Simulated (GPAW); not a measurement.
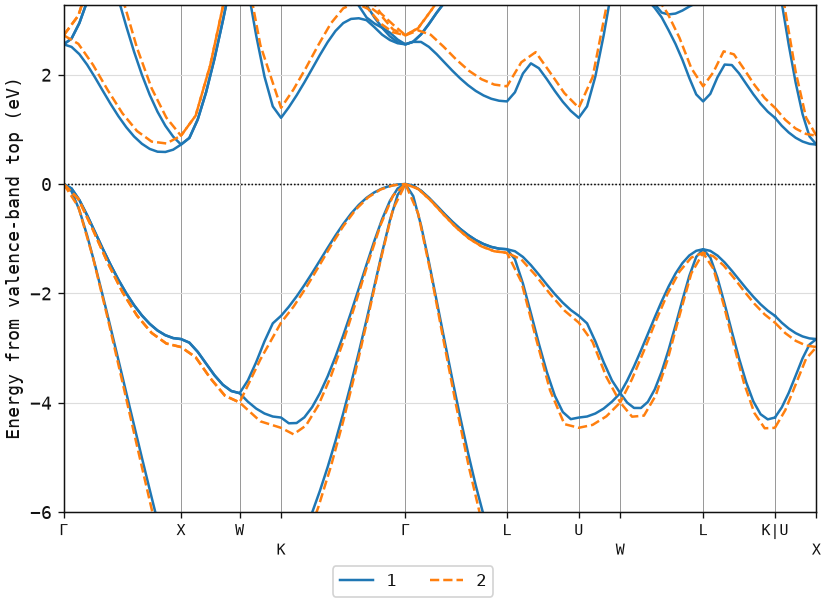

Band structures of diamond-type Si, space group Fd-3m (No. 227), 2 atoms in the primitive cell (cubic a = 5.444 Å), by two methods on the same cell. Each is counted from its own valence-band top.

**Which curve is which? The methods: PBE, r4SCAN.**

1 is PBE; 2 is r4SCAN. PBE gives a gap of 0.59 eV along the path and r4SCAN gives a gap of 0.74 eV along the path.

Settings. PBE: GPAW PAW data sets (gpaw-data 1.2.1), no spin polarisation, no spin-orbit coupling, 8×8×8 k mesh, Fermi-Dirac smearing of 0.05 eV (GPAW 26.7.0). r4SCAN: GPAW PAW data sets (gpaw-data 1.2.1), no spin polarisation, no spin-orbit coupling, 8×8×8 k mesh, 600 eV cutoff, Fermi-Dirac smearing of 0.05 eV (GPAW 26.7.0).

LDA, GGA and most meta-GGA functionals understate gaps. r4SCAN: the PAW data sets were made with another functional.

Timing: of two timed runs behind this (inputs of 2 atoms), the shorter took 53 s of wall time and the longer 61 s, on one thread of Intel Xeon Platinum 8375C (Ice Lake) or Intel Xeon Platinum 8488C (Sapphire Rapids). The hosts were shared, so the times are rough.
